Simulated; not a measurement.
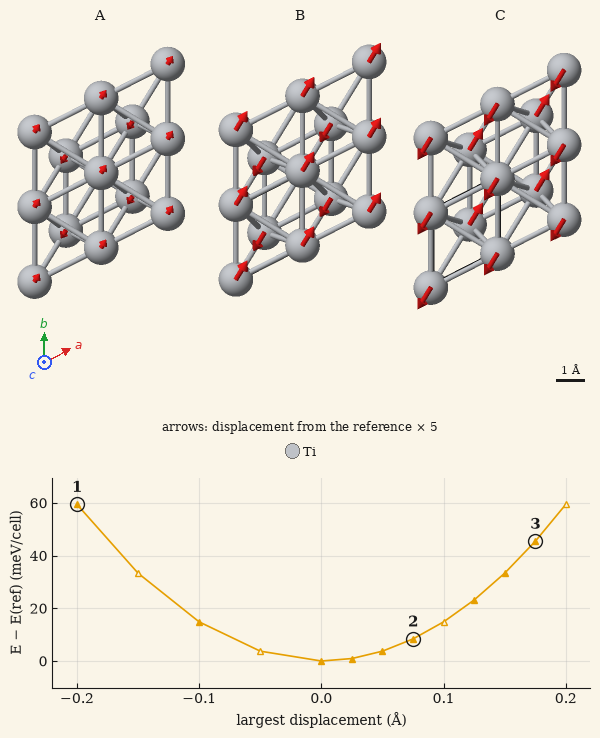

A scan of crystalline Ti (Fm-3m): a normal mode of wave vector (0, 0, 1/2) of the primitive cell, folded into a doubled cell, (one arbitrary combination within a set of 2 degenerate modes) is frozen in with the cell fixed, the amplitude being the largest displacement of an atom. The frames are shuffled; the numbered points of the plot belong to them. Hollow markers are points alike by symmetry, not computed again. Style: ball-and-stick. Shown: the cell of the calculation, repeated 2 × 2 × 1 with one cell outlined, along the c axis. Red arrows: displacements from the reference.

These are results of DFT PBEsol, scalar-relativistic, plane waves, PAW, not measurements. (plane-wave cutoff 420 eV; k-point mesh 18 × 18 × 20; occupations gaussian; smearing width 0.15 eV; no spin polarisation). Energies (free energies at the smearing named) are counted from the cell as listed in its source, which wasn't relaxed.

Q: Which frame belongs to which numbered point?

A: Point 1 is frame C (the amplitude −0.20 Å, 59.4 meV/cell); 2 is frame A (the amplitude 0.075 Å, 8.4 meV/cell); 3 is frame B (the amplitude 0.175 Å, 45.4 meV/cell). The harmonic wavenumber of the mode is 92 cm⁻¹, a stable vibration. Of the computed points the lowest is at the amplitude 0.00 Å, 0.0 meV/cell. At the ends of the scan the energy is 59.4 meV/cell (−0.20 Å) and 59.4 meV/cell (0.20 Å). The well is symmetric. At the highest point the shortest interatomic distance is 2.66 Å, against 2.87 Å in the reference.

Wall times, where recorded: PBEsol single point (9 runs, 2 atoms), 8.8 to 12 s each; PBEsol phonon run, 58 s. They ran on 2 threads of AMD EPYC 9R45 (Zen 5). Launch command: `dft run input.yaml --threads 2 --pin off --max-ram 5120MiB --backend cpu --events-out ev --progress --plain --runs-dir out`. Each time covers all that its run computed. The hosts were shared with other jobs. The program was a development build.
